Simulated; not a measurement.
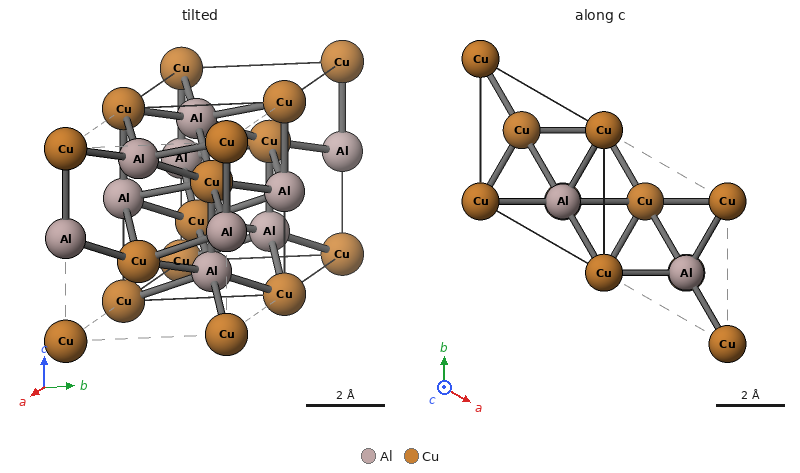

The figure gives a ball-and-stick picture of the atoms, viewed slightly off an axis and along the c axis. The solid frame is a single conventional unit cell within a 2×1×1 block.

AlCu, space group R3m (No. 160), a = 4.23 Å, b = 4.23 Å, c = 5.18 Å, α = 90.00°, β = 90.00°, γ = 120.00°.

Method used: unnamed code, DFT PBE, scalar-relativistic, plane waves, PAW. It ran with E_cut = 420 eV, k-points about 0.10 Å⁻¹ apart, Gaussian smearing of 0.15 eV, no spin polarisation.

**What is the band gap, if any?**

A metal: bands cross the Fermi level.

**Would the cell expand or shrink if it could?**

The computed pressure is 1.5 GPa (compressed: it would expand).

Starting structure: a structure listed in the Materials Project. The cell was then strained or its atoms displaced on purpose. A calculation with the program used it as input.

Cost: the PBE single point behind this (2 atoms in its input) took 29 s of wall time on one thread of AMD EPYC 7R43 (Zen 3), with a peak memory of 0.68 GiB. The host was shared, so the time is rough. The program was a development build.
